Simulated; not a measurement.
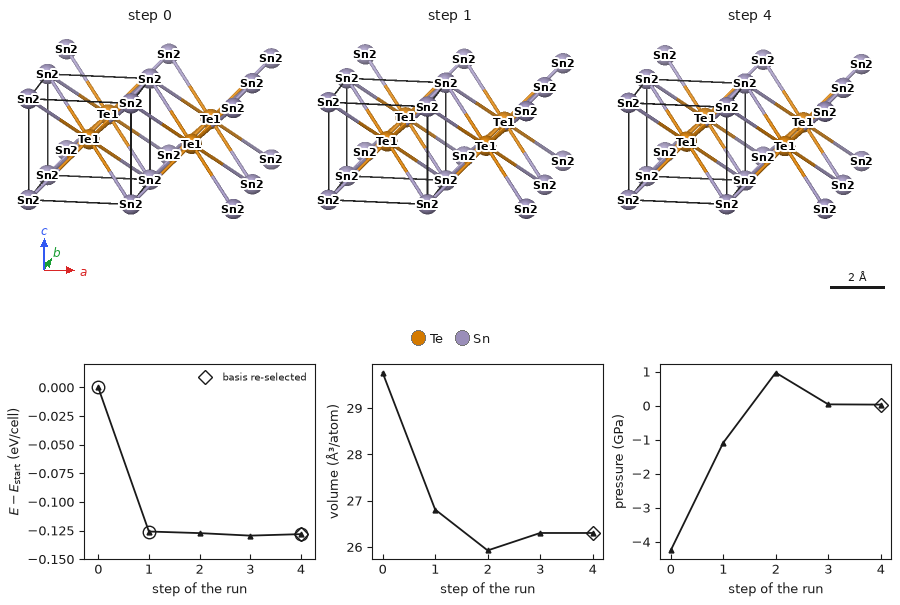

Frames of a relaxation of crystalline SnTe (set up in Pm-3m), marked on the history of the run. A ball-and-stick model of the cell of the calculation, repeated 2 × 2 × 1 with one cell outlined, seen slightly off an axis.

The run lets cell and atoms move.

Computed with Kohn-Sham DFT of a periodic cell, PBEsol with D4, built-in PAW.

Input file:
```yaml
crystal:
  lattice:
    - [3.9047, 0.0, 0.0]
    - [0.0, 3.9047, 0.0]
    - [0.0, 0.0, 3.9047]
  atoms:
    - { symbol: Te, position: [0.5, 0.5, 0.5] }
    - { symbol: Sn, position: [0.0, 0.0, 0.0] }
hamiltonian:
  xc: pbesol
  pseudopotentials: { kind: paw }
  dispersion: d4
kpoints:
  mp_grid: { grid: [7, 7, 7] }
scf:
  occupations: { method: fermi_dirac, width: 0.05 }
output:
  forces: true
  stress: true
  eigenvalues: true
relax:
  f_tol: 0.01
  max_steps: 40
  cell: { stress_tol: 0.05 }
```

Run as
```bash
dft run input.yaml --threads 2 --pin off --max-ram 5632MiB --backend cpu --events-out ev --progress --plain --runs-dir out
```

Q: Describe the path.

A: The atoms keep their places relative to the cell (all moves are under 0.005 Å). The drawn cell changes as follows: a = b = c 3.905 → 3.747 Å (−4.0 %); the volume changes by −11.6 %. Among the contacts that change: Te1–Sn2 3.382 → 3.245 Å. The space group stays Pm-3m (No. 221). The energy falls by 0.128 eV per cell of the calculation in 3 accepted moves (4 points after the start). All forces vanish by symmetry, so only the cell relaxes. The pressure goes from −4.25 to 0.03 GPa. The SCF was repeated once at an unchanged geometry on a basis and grid sized afresh for the cell, which shifted the energy by 1.3 meV per cell of the calculation at most. Energy changes below include the shifts from bases selected anew. From step 0 to 1: volume −9.9 %, energy −0.126 eV per cell of the calculation. From step 1 to 4: volume −1.9 %, energy −2.3 meV per cell of the calculation.

```
step  E − E(0), meV/atom  pressure, GPa  volume, Å³/atom                      note
   0                0.00          -4.25           29.767                          
   1              -62.90          -1.09           26.811                          
   2              -63.60           0.97           25.927                          
   3              -64.70           0.04           26.305                          
   4              -64.05           0.03           26.305  same geometry, new basis
```

Time and hardware: the PBEsol+D4 cell relaxation behind this (2 atoms in its input) took 4 s on 2 threads of Arm Neoverse V2, with a peak memory of 0.33 GiB. The host was shared with other jobs. The program was a development build.
